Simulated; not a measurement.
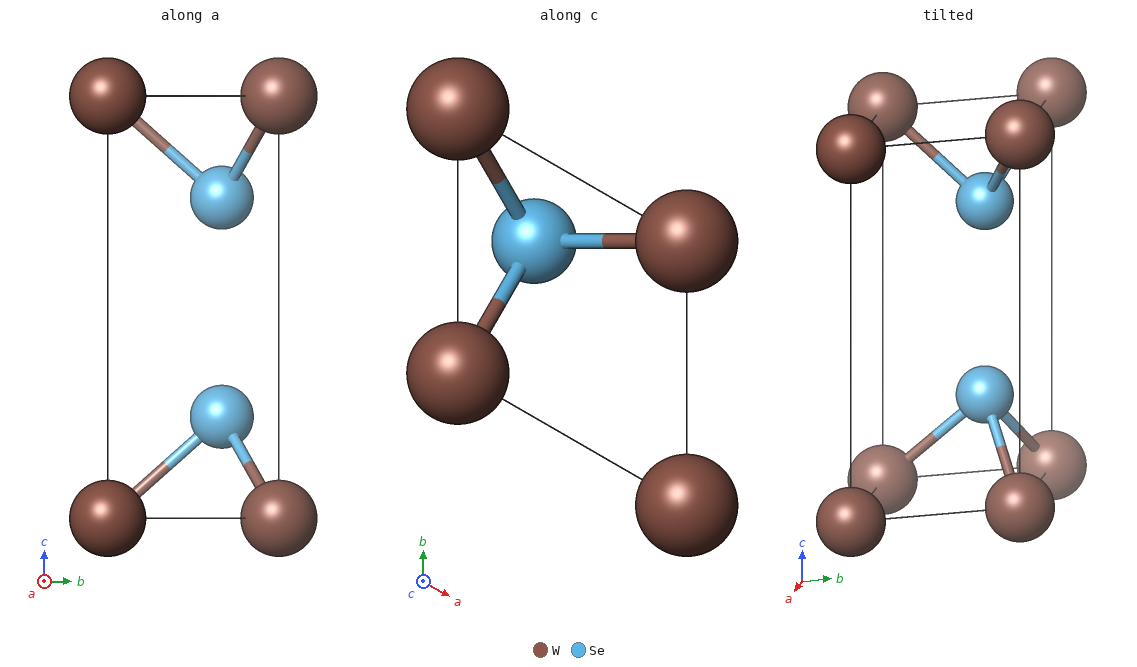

We look at a ball-and-stick model of the crystal along the a axis, along the c axis and slightly off an axis. The conventional unit cell is outlined; an atom on or near a face, edge or corner is repeated at each equivalent position.

The box has a = 3.279 Å, b = 3.279 Å, c = 7.006 Å, α = 90.00°, β = 90.00°, γ = 120.00°.

> What composition does the cell have?

WSe2. The cell holds 1 W, 2 Se, counting shared atoms by their share.

> Name the space group.

P-6m2 (No. 187), with W on 1a and Se on 2h.

> To which atoms is each Se bonded?

Three W in a trigonal pyramidal arrangement at about 2.5 Å.

> How do the bonded atoms link up through the crystal?

The contacts within bonding distance build WSe2 layers parallel to (001).

The structure comes from a structure listed in the Materials Project. Earlier steps of the study, as a rule a relaxation of our own, may have changed the cell and positions, so they can lie some per cent off the listed ones. An electronic-structure calculation with the program was run on it.

A run of the calculation behind this (3 atoms in its input) needed 5.2 s on 4 threads of Arm Neoverse V2, with a peak memory of 0.39 GiB. Command: `dft run input.yaml --threads 4 --pin off --max-ram 10240MiB --backend cpu --events-out ev --progress --plain --runs-dir out`. The host was shared with other jobs. The program was a development build.
